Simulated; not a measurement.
```
Al Cu
1.0
     5.88005    0.00000    0.00000
     0.00000    5.88005    0.00000
     0.00000    0.00000    5.88005
Al Cu
4 12
Direct
  0.00000 0.00000 0.00000
  0.50000 0.50000 0.00000
  0.50000 0.00000 0.50000
  0.00000 0.50000 0.50000
  0.50000 0.00000 0.00000
  0.00000 0.50000 0.00000
  0.00000 0.00000 0.50000
  0.50000 0.50000 0.50000
  0.25000 0.25000 0.25000
  0.75000 0.75000 0.25000
  0.75000 0.25000 0.75000
  0.25000 0.75000 0.75000
  0.75000 0.25000 0.25000
  0.25000 0.75000 0.25000
  0.25000 0.25000 0.75000
  0.75000 0.75000 0.75000
```

Space group Fm-3m; a structure from a database of computed crystals, not necessarily the ambient phase; changed on purpose from its base cell (volume × 1.06); computed pressure about −8 GPa in this cell; computed without spin polarisation.

Level of theory: DFT PBEsol, scalar-relativistic, plane waves, PAW.

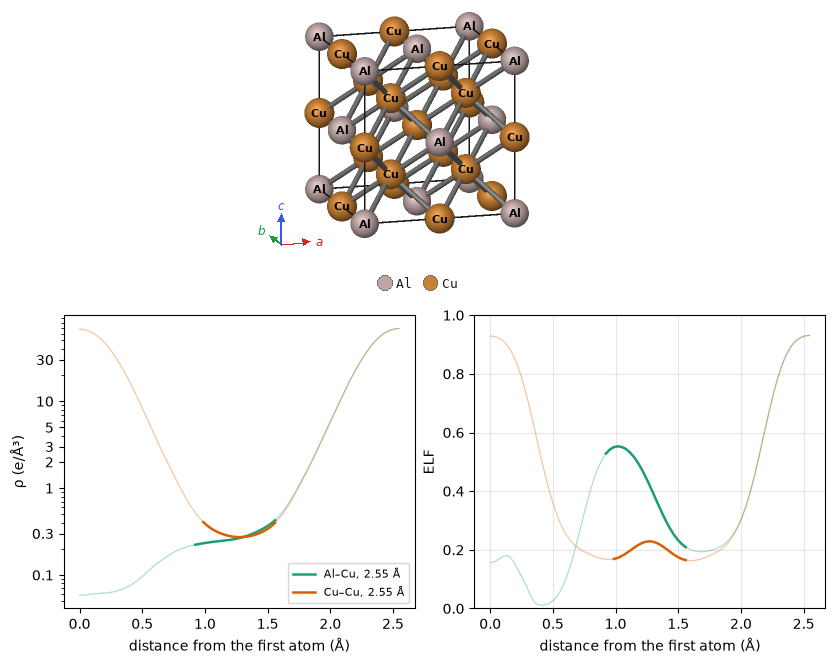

AlCu$_{3}$. Valence pseudo-density and electron localisation function along straight lines between neighbouring atoms. Thin, pale parts lie inside the atomic spheres. The structure is drawn too.

The density is the valence pseudo-density of a PAW calculation; it isn't the true density close to the nuclei.

What can be read from the curves?

Al–Cu (2.55 Å): the density is about 0.27 e/Å³ at the midpoint; the ELF is about 0.40 at the midpoint.
Cu–Cu (2.55 Å): ρ is about 0.27 e/Å³ halfway; the ELF is about 0.25 at the midpoint: no shared electron pair shows on this line.

A run of the PBEsol single point behind this (4 atoms in its input) took 7.8 s of wall time on one thread of Arm Neoverse V2, with a peak memory of 0.38 GiB. Launch command: `dft run input.yaml --threads 1 --pin off --max-ram 2560MiB --backend cpu --events-out ev --progress --plain --runs-dir out`. The host was shared, so the time is rough. The program was a development build.
